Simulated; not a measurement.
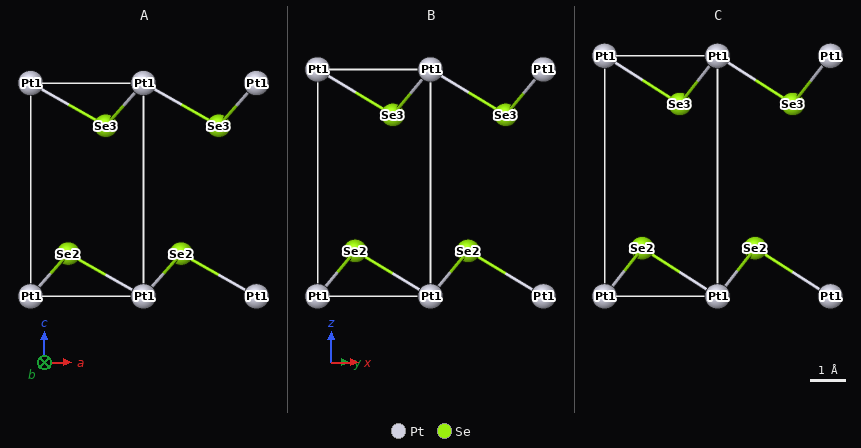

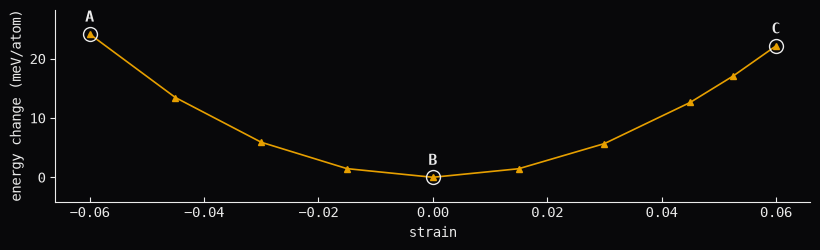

Energy scan for crystalline PtSe2 (P-3m1), in which the cell is strained along z alone, with the atoms kept at their fractional coordinates. x, y and z are the Cartesian axes of the input. The lettered frames are marked on the plot. A ball-and-stick model of the cell of the calculation, repeated 2 × 2 × 1 with one cell outlined, seen along the b axis.

Computed with DFT PBE, scalar-relativistic, plane waves, PAW. (plane-wave cutoff 420 eV; k-point mesh 12 × 12 × 4; occupations gaussian; smearing width 0.05 eV; no spin polarisation). Energies (free energies at the smearing named) are counted from the relaxed crystal.

Question: Read off the main features of the energy profile.

Answer: The lowest computed point lies at the strain 0.00 (0.0 meV/atom). At the ends of the scan the energy is 24.1 meV/atom (−0.06) and 22.1 meV/atom (0.06). The curvature at zero strain, (1/V) d²E/dε², is about 78 GPa; it is C₃₃ with clamped ions. The distortion keeps the space group P-3m1. At the strain −0.06 the cell of the drawing goes c 6.527 → 6.135 Å.

Limits of the set-up: without a dispersion correction the spacing of layers or molecules that only dispersion holds together is unreliable.

Cost: 10 of the runs behind this (PBE single point; inputs of 3 atoms) took 6.8 to 9.5 s of wall time each (median 7.1 s), on one thread of Intel Xeon Platinum 8259CL (Skylake/Cascade Lake). Launch command: `dft run input.yaml --threads 1 --pin off --max-ram 2560MiB --backend cpu --events-out ev --progress --plain --runs-dir out`. The hosts were shared, so the times are rough. The program was a development build.
